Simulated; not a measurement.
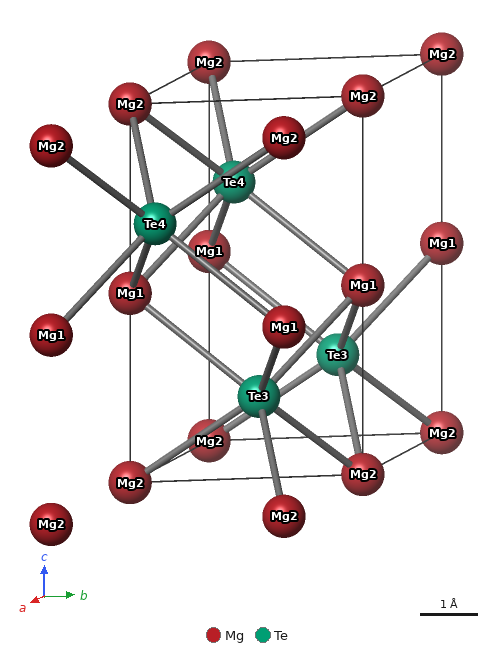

Reference structure: a symmetric starting cell of MgTe. A ball-and-stick model of the cell of the calculation, repeated 2 × 1 × 1 with one cell outlined, seen slightly off an axis.

These are results of an electronic-structure code, DFT PBE, scalar-relativistic, plane waves, PAW, not measurements. Set-up: plane-wave cutoff 420 eV; k-point mesh 9 × 9 × 4; occupations gaussian; smearing width 0.02 eV; no spin polarisation.

Change: The cell is strained by −2.6 % along c and −1.1 % across it (volume −4.7 %), the atoms keeping their fractional coordinates. No relaxation follows. The starting cell wasn't computed here and needn't be at equilibrium, so pressure and forces aren't due to the change alone.

**Predict the response.**

Some distances before and after: Mg–Te 2.977 → 2.930 Å. The space group stays P6_3/mmc (No. 194). The pressure is 3.1 GPa (not all of it need come from the change, since the unchanged cell can be under pressure at this level too). The principal stresses (compression positive) are 3.9 GPa along c and 2.8 GPa across it. All forces vanish by symmetry.

The changed structure in the same view:

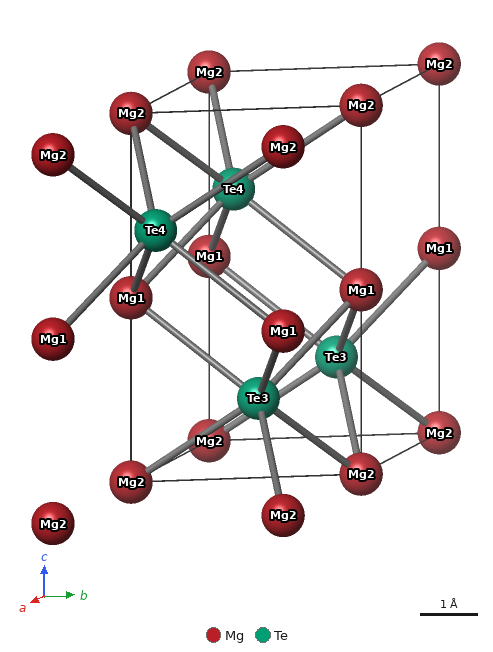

The PBE single point behind this (4 atoms in its input) took 12 s on one thread (processor not recorded). Command: `dft run input.yaml --threads 1 --pin off --max-ram 1331MiB --backend cpu --events-out ev --progress --plain --runs-dir out`. The program was a development build.
